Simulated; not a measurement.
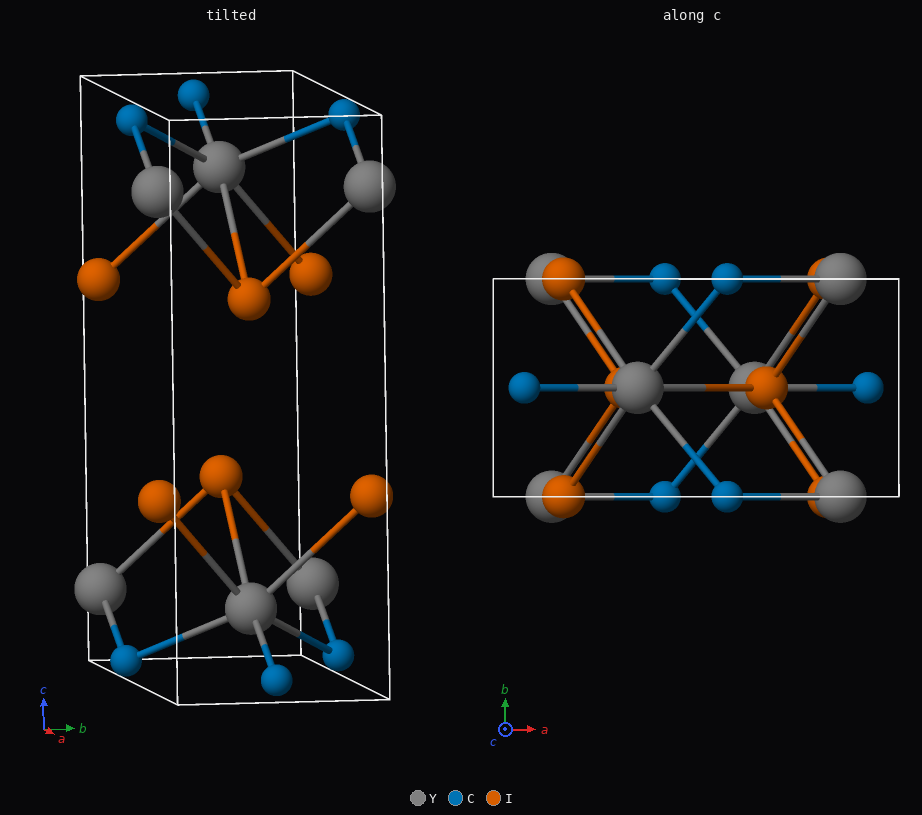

The image is a ball-and-stick drawing of a crystal, viewed slightly off an axis and along the c axis. The lines enclose the conventional unit cell; boundary atoms appear with their images.

YC I, space group C2/m (No. 12), a = 7.207 Å, b = 3.860 Å, c = 10.383 Å, α = 90.00°, β = 93.77°, γ = 90.00°. The cell started as a structure as deposited in the Crystallography Open Database. Earlier steps of the study may have refined or changed the cell and positions. It was the input of a calculation with the program.

This one geometry was computed with an electronic-structure code (DFT, plane waves, PAW) at four levels of theory: r2SCAN, PBE+D3(BJ) with spin-orbit coupling, LDA and PBE+D3(BJ).

### Which level gives the highest pressure at this volume, and what does that say about its equilibrium volume?

Highest: r2SCAN (1.8 GPa), which points to the largest equilibrium volume. Lowest, with the smallest volume: LDA (-2.8 GPa). Levels within 0.5 GPa of each other can't be told apart.

### How does the band gap change with the level of theory?

All levels give a metal.

### Collect the results in a table.

| level | cutoff (eV) | k-mesh of the run's cell | gap (eV) | pressure (GPa) |
| --- | --- | --- | --- | --- |
| r2SCAN | 500 | 10×10×4 | metal | 1.8 |
| PBE+D3(BJ) with spin-orbit coupling | 420 | 10×10×4 | metal | 0.0 |
| LDA | 420 | 10×10×4 | metal | -2.8 |
| PBE+D3(BJ) | 420 | 10×10×4 | metal | 0.0 |

Gaps are taken on the k-mesh, the band path or extra points of each run.

Wall-clock times with 6 atoms in the input: LDA single point, 2.3 min; PBE+D3(BJ) single point, 2.4 min; r2SCAN single point, 3.7 min; PBE+D3(BJ) single point with spin-orbit coupling, 6.2 min. They ran on one thread (processor not recorded). This isn't a like-for-like benchmark. The program was a development build.
